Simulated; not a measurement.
## Electronic structure of KI in real space

Input

```
crystal:
  lattice:
    - [0.0, 3.6350372992, 3.5873258652]
    - [3.6350372992, 0.0, 3.5873258652]
    - [3.6350372992, 3.6350372992, 0.0]
  atoms:
    - { symbol: K, position: [-0.0177848354, -0.0177848354, 0.0177848354] }
    - { symbol: I, position: [0.5054793722, 0.5054793722, 0.4945206278] }
basis:
  ecutwfc: 420
kpoints:
  mp_grid: { grid: [6, 6, 6] }
hamiltonian:
  xc: pbe
scf:
  occupations: { method: gaussian, width: 0.05 }
output:
  forces: true
  stress: true
  eigenvalues: true
  write_density: true
  write_potential: true
  elf: true
  volumetric_format: npy
```

Command:

```sh
dft run input.yaml --threads 1 --pin off --max-ram 2048MiB --backend cpu --events-out ev --progress --plain --runs-dir out
```

Below, planes, directions and counts refer to the conventional cell (a = 5.14 Å, b = 5.14 Å, c = 7.17 Å, α = 90.00°, β = 90.00°, γ = 90.00°).

Space group I4mm; changed on purpose from its base cell (mode 6 frozen in at -0.128 Å, equal normal strain along x and y +0.0133).

Theory: DFT PBE, scalar-relativistic, plane waves, PAW.

The density is the valence pseudo-density of a PAW calculation; it isn't the true density close to the nuclei.

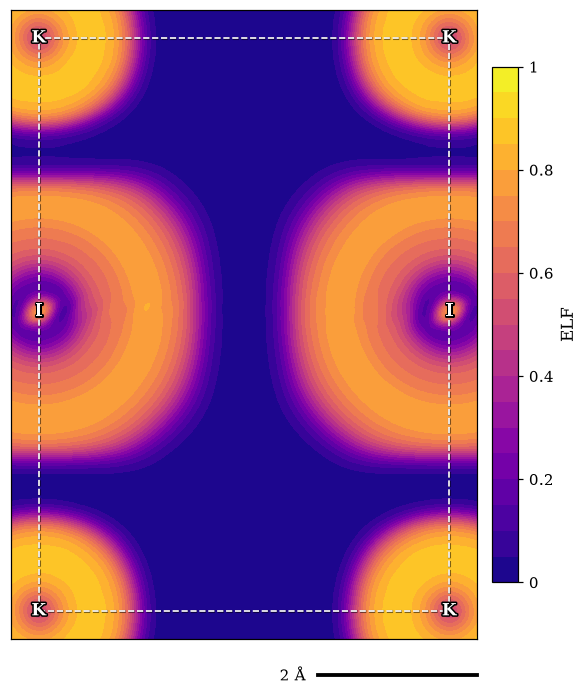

Figure 1. Electron localisation function on the (100) plane of the conventional cell.

> Interpret the plot.

The section cuts through K and I sites.
K–I (3.42 Å): the ELF peaks at about 0.80 in the valence shell of I, 1.3 Å from its nucleus, and drops to about 0.05 between the two atoms: a closed-shell, largely ionic contact.
K–I (3.75 Å): the ELF peaks at about 0.80 in the valence shell of I, 1.4 Å from its nucleus, and drops to about 0 between the two atoms: a largely ionic contact.
The features right at K lie inside the PAW spheres, where the map follows smoothed inner orbitals and isn't to be read closely.

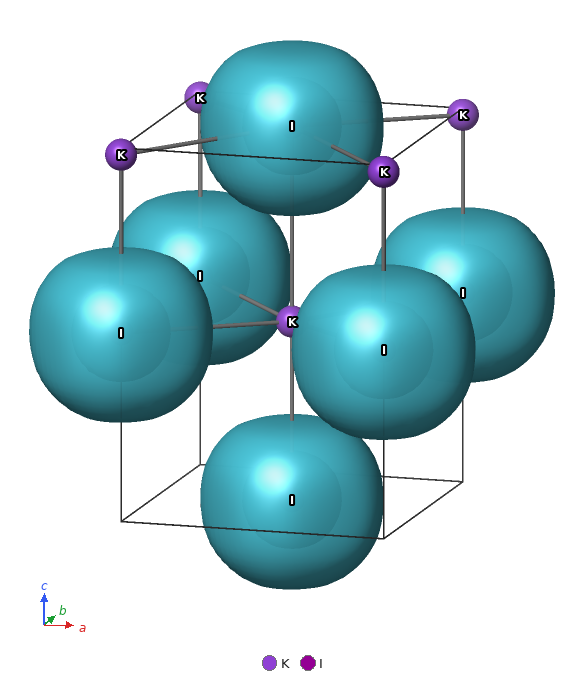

Figure 2. Isosurface of the electron localisation function at 0.65 (cyan), seen slightly off an axis. Only the valence region is drawn (cores and ρ < 0.01 e/Å³ removed). Sticks mark near contacts.

> Where are the electrons localised?

The surface consists of two regions wrapped around I (the valence shell of each), counted in one cell of 4 atoms. Any copies at cell faces, edges or corners count once. Along the contacts the grid gives the following. K–I (3.64 Å): the ELF peaks at about 0.80 in the valence shell of I, 1.4 Å from its nucleus, and drops to about 0 between the two atoms; a largely ionic contact.

> Does the calculation give a band gap?

It is gapped, with a Kohn–Sham gap of 3.8 eV on the k-point mesh (the band edges may lie off the mesh, which would make the gap smaller).

Time and hardware: the PBE single point behind this (2 atoms in its input) took 2.8 s on one thread of Intel Xeon 6975P-C (Granite Rapids). The host was shared, and the program was a development build.
